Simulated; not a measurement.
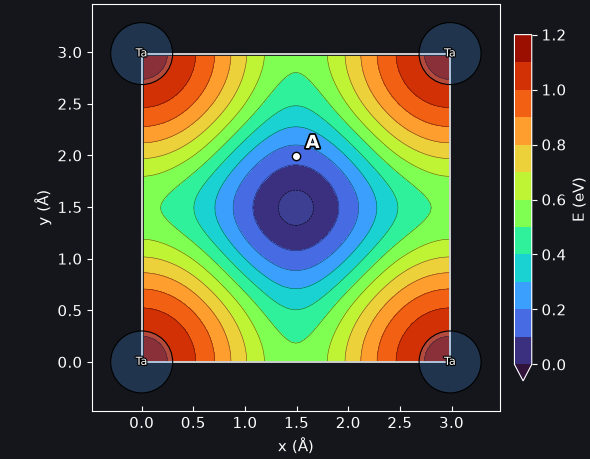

Si on a Ta(100) slab cut from the Fm-3m phase, its upper half relaxed before the scan (3 atoms of substrate and one adsorbate in a 1 × 1 cell). Si is moved over the surface cell; relaxed at each place: the height of the adsorbate's atoms; substrate rigid; the origin of the map has the adsorbate above Ta3. Places are given modulo a cell vector. The map is drawn in real space over the plane of the surface. Grid: 6 × 6 points; 10 points were computed and 26 follow by symmetry. Energies are in eV, from the lowest grid point. With one adsorbate in each 1 × 1 cell, its nearest image is 3.0 Å away, so neighbouring adsorbates interact. The calculation used DFT PBE, scalar-relativistic, plane waves, PAW. Settings: cutoff 420 eV, k-mesh 9×9×1, gaussian smearing 0.1 eV, no spin polarisation.

In the figure: filled contours, labelled circles for the atoms of the top layer and small ones for the second layer, the outline of one cell of the plane, the point A. Between grid points the surface is interpolated.

**Which way does the force act at A, and how strong is it?**

A, at (3/6, 4/6) of the cell vectors, is not a stationary point. The computed force is 0.52 eV/Å in the plane, pointing down in the picture (components 0.00 and −0.52 eV/Å).

PAW datasets: the set soft_1.

The run behind this (4 atoms in its input) took 3.3 min of wall time on one thread of Intel Xeon 6975P-C (Granite Rapids). Command: `dft run input.yaml --threads 1 --pin off --max-ram 3072MiB --backend cpu --events-out ev --progress --plain --runs-dir out`. The host was shared, so the time is rough. The program was a development build.
